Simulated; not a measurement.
# Calculations on Ga

## 1. Relaxation

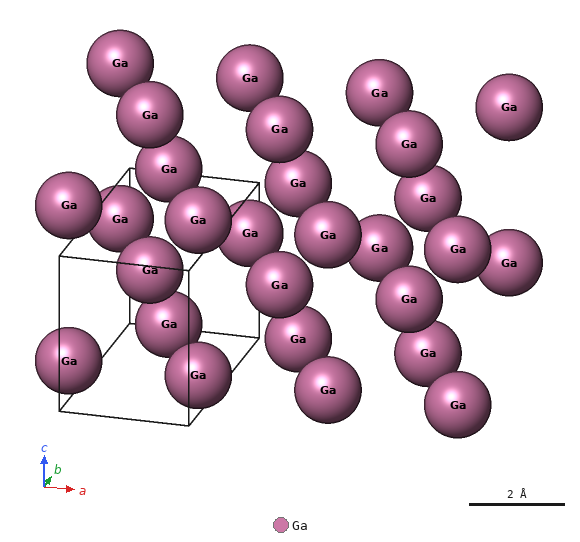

Crystalline Ga (set up in C2/c), before the relaxation. Style: spheres-only. Shown: the conventional cell (2 times the calculation's cell), repeated 3 × 1 × 2 with one cell outlined, slightly off an axis. Lengths and directions refer to the drawn axes.

Case: volume × 1.06, shape and atoms relaxed.

Level of theory: DFT PBEsol, scalar-relativistic, plane waves, PAW.

Input
```yaml
crystal:
  lattice:
    - [1.397678778, -4.0329120819, -0.0241411178]
    - [1.397678778, 4.0329120819, -0.0241411178]
    - [-0.1767476766, 0.0, 3.3720660502]
  atoms:
    - { symbol: Ga, position: [0.8660459096, 0.1339540904, 0.25] }
    - { symbol: Ga, position: [0.1339540904, 0.8660459096, 0.75] }
basis:
  ecutwfc: 420
kpoints:
  mp_grid: { grid: [16, 16, 12] }
hamiltonian:
  xc: pbesol
scf:
  occupations: { method: gaussian, width: 0.1 }
output:
  forces: true
  stress: true
  eigenvalues: true
relax:
  adjacent_minimum: "off"
  f_tol: 0.01
  max_steps: 30
  cell: { stress_tol: 0.1, fix: [volume] }
```

Run as
```bash
dft run input.yaml --threads 1 --pin off --max-ram 2560MiB --backend cpu --events-out ev --progress --plain --runs-dir out
```

**Predict the outcome.**

No atom moves by more than 0.005 Å relative to the cell. The drawn cell changes at constant volume: a 2.796 → 2.798 Å (+0.1 %), b 8.066 → 8.013 Å (−0.7 %), c 3.377 → 3.393 Å (+0.5 %), β 94.0° → 93.1°. Near-neighbour distances that change, for instance: Ga1–Ga2 2.939 → 2.923 Å, Ga1–Ga2 (another image) 2.825 → 2.832 Å. The space group stays C2/c (No. 15). The energy falls by 0.5 meV per cell of the calculation in 3 accepted moves (5 points after the start). The largest force component goes from 0.0062 to 0.0016 eV/Å. Pressure: −3.09 GPa at the start and −3.04 GPa at the end. The line search rejected the trial step at point 2 of the run, counted from 0. The SCF was repeated once at an unchanged geometry on a basis and grid sized afresh for the cell, which shifted the energy by less than 0.05 meV per cell of the calculation at most. Cost: 2.7 min on 1 thread of Arm Neoverse V2, with other jobs on the host, peak memory 0.73 GiB.

After the run, drawn alike:

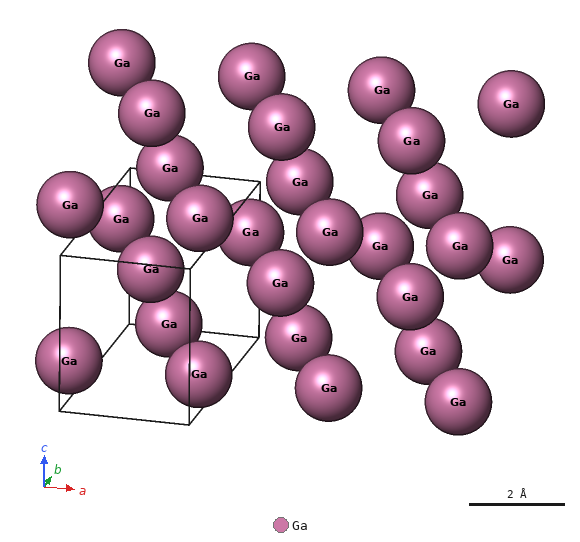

## 2. Relaxation

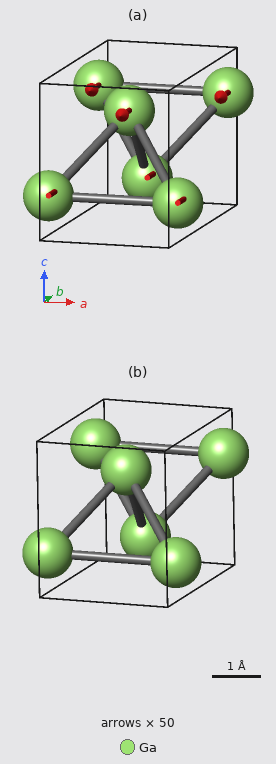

The structure of a crystal of Ga (set up in C2/c) before (top) and after (bottom) a relaxation, at one scale. The red arrows give the displacements (the part carried along by the change of the cell is left out), 50 times their true length.

The picture is a ball-and-stick view of the conventional cell (2 times the calculation's cell), seen slightly off an axis. Lengths and directions refer to the drawn axes.

Method: DFT PBEsol, scalar-relativistic, plane waves, PAW. Settings: plane-wave cutoff 420 eV; k-point mesh 16 × 16 × 12; occupations gaussian; smearing width 0.1 eV; no spin polarisation; cell and atoms relaxed; force threshold 0.005 eV/Å; at most 80 steps.

Q: Describe what moved and what it gained.

A: The energy falls by 13.1 meV per cell of the calculation in 8 accepted moves (9 points after the start). The largest force component goes from 0.19 to under 0.0001 eV/Å. The pressure goes from −1.89 to 0.00 GPa. The SCF was repeated once at an unchanged geometry on a basis and grid sized afresh for the cell, which shifted the energy by 0.3 meV per cell of the calculation at most. The largest moves relative to the cell, 0.022 Å, are those of Ga atoms. Cell: a 2.766 → 2.741 Å (−0.9 %), b 8.053 → 7.926 Å (−1.6 %), c 3.332 → 3.307 Å (−0.8 %), β 92.0° → 94.1°. Volume −3.4 %. Some distances before and after: Ga–Ga 2.863 → 2.772 Å, Ga–Ga 2.920 → 2.886 Å, Ga–Ga 2.766 → 2.741 Å. The space group stays C2/c (No. 15). The run took 4.2 min on 1 thread of Arm Neoverse V2 (shared host), peak memory 0.71 GiB.

## 3. A change

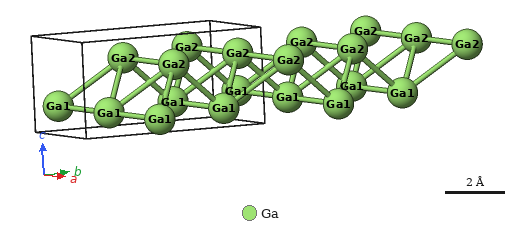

This is crystalline Ga (set up in C2/c). Style: ball-and-stick. Shown: the conventional cell (2 times the calculation's cell), repeated 2 × 2 × 1 with one cell outlined, from a free direction. Lengths and directions refer to the drawn axes.

Method: DFT PBEsol, scalar-relativistic, plane waves, PAW. Set-up: plane-wave cutoff 420 eV; k-point mesh 16 × 16 × 12; occupations gaussian; smearing width 0.1 eV; no spin polarisation.

Now this is done to it. The volume is changed by +6.0 %. The cell's shape and the atoms are relaxed at that volume.

Predict the response.

It costs 10.8 meV per atom. The pressure goes from 0.0 to −3.0 GPa. The volume changes by +6.0 %, with a 2.741 → 2.798 Å (+2.1 %), b 7.926 → 8.013 Å (+1.1 %), c 3.307 → 3.393 Å (+2.6 %), β 94.1° → 93.1°. The atoms keep their places relative to the cell (all moves are under 0.005 Å). Some distances before and after: Ga–Ga 2.772 → 2.832 Å, Ga–Ga 2.741 → 2.798 Å, Ga–Ga 2.689 → 2.739 Å, Ga–Ga 2.886 → 2.923 Å. The space group stays C2/c (No. 15).

The changed structure in the same view:

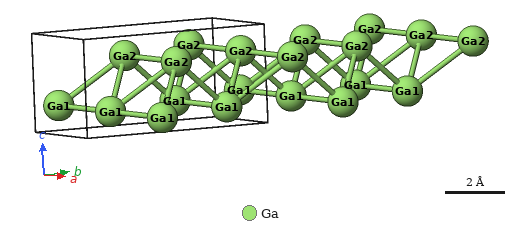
